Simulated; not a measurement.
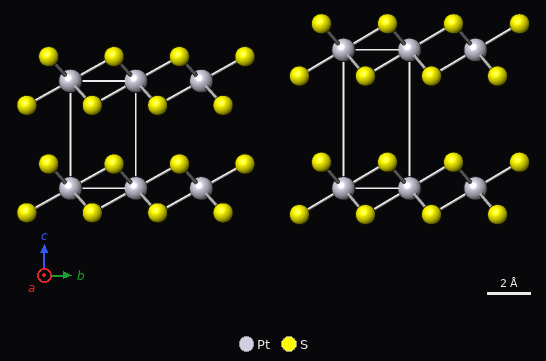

Two geometries of solid PtS2 (set up in P-3m1), drawn at one scale. One is the start of a relaxation, the other its converged end. The picture is a ball-and-stick view of the cell of the calculation, repeated 1 × 2 × 1 with one cell outlined, seen along the a axis.

Level of theory: Kohn-Sham DFT of a periodic cell, PBE, built-in PAW. (plane-wave cutoff 420 eV; k-point mesh 9 × 9 × 5; occupations fermi-dirac; smearing width 0.05 eV; no spin polarisation; cell and atoms relaxed; force threshold 0.01 eV/Å; at most 40 steps)

### Which geometry has the lower energy?

The right one is the relaxed one. The run lets cell and atoms move. The largest moves relative to the cell, 0.25 Å, are those of S atoms. Pt stays in place. The volume changes by +31.4 %, with a = b 3.543 → 3.577 Å (+0.9 %), c 5.039 → 6.496 Å (+28.9 %). Some distances before and after: Pt–S 2.344 → 2.402 Å. The space group stays P-3m1 (No. 164). After 14 accepted moves (17 points after the start) the energy has fallen by 67.4 meV per atom. The largest force component goes from 1.3 to 0.00013 eV/Å. The pressure goes from 11.59 to −0.01 GPa. At 3 points the geometry stayed and the basis and grid were re-selected for the new cell (energy shift of 2.3 meV per atom at most each time). Cost: 19 s on 2 threads of Intel(R) Xeon(R) Platinum 8259CL CPU @ 2.50GHz (Skylake/Cascade Lake), with other jobs on the host, peak memory 0.45 GiB.

Limits of the set-up: layers or molecules are held without a dispersion correction, so any spacing between them is unreliable.
